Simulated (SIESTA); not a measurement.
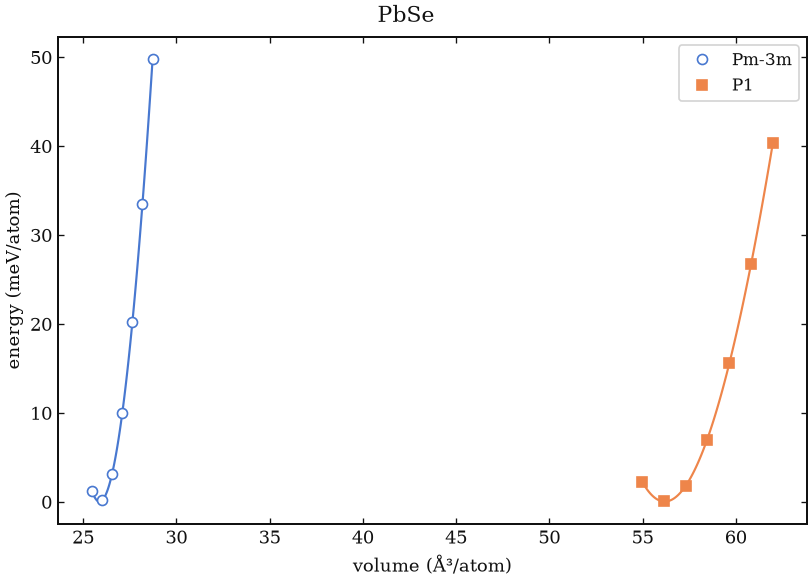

Plotted: energy against volume, with one curve for each structure, for PbSe. Each energy curve has its own zero, so the curves don't rank the structures.

Method: DFT in numerical atomic orbitals with pseudopotentials, no spin polarisation; energies at scaled volumes of the given cell, shape and fractions fixed, counted from the fit's minimum, third-order Birch-Murnaghan fit (SIESTA 5.4.2). Level: PBEsol.

| setting | value |
| --- | --- |
| occupations | Fermi–Dirac |
| smearing width | 0.05 eV |
| potentials | PseudoDojo 0.4 standard, converted to PSML, two zetas on semicore shells |

Settings that differ: Pm-3m: k mesh 7×7×7; P1: k mesh 6×6×3.

Q: Order the curves by fitted equilibrium volume, smallest first.

A: Pm-3m 25.878, P1 56.191 Å³/atom.

Q: Order the curves by fitted bulk modulus, smallest first.

A: P1 26.3, Pm-3m 59.3 GPa.

Caveats: mulliken charges mean little with such far-reaching orbitals; spin-orbit coupling left out, heavy elements.

The computed values:

Pm-3m:
```tsv
volume (Å³/atom)	energy (meV/atom)
25.47	1.18
26.01	0.22
26.56	3.07
27.10	9.97
27.64	20.22
28.18	33.53
28.72	49.75
```

P1:
```tsv
volume (Å³/atom)	energy (meV/atom)
54.97	2.27
56.14	0.04
57.31	1.77
58.48	6.96
59.65	15.57
60.82	26.71
61.99	40.34
```

Timing: of two timed runs behind this (PBEsol equation of state; inputs of 2 to 4 atoms), the shorter took 6.9 min of wall time and the longer 19 min, on one thread of Intel Xeon Platinum 8259CL (Skylake/Cascade Lake) or Intel Xeon at 2.5 GHz (Skylake/Cascade Lake). The hosts were shared with other jobs, which can slow a run.
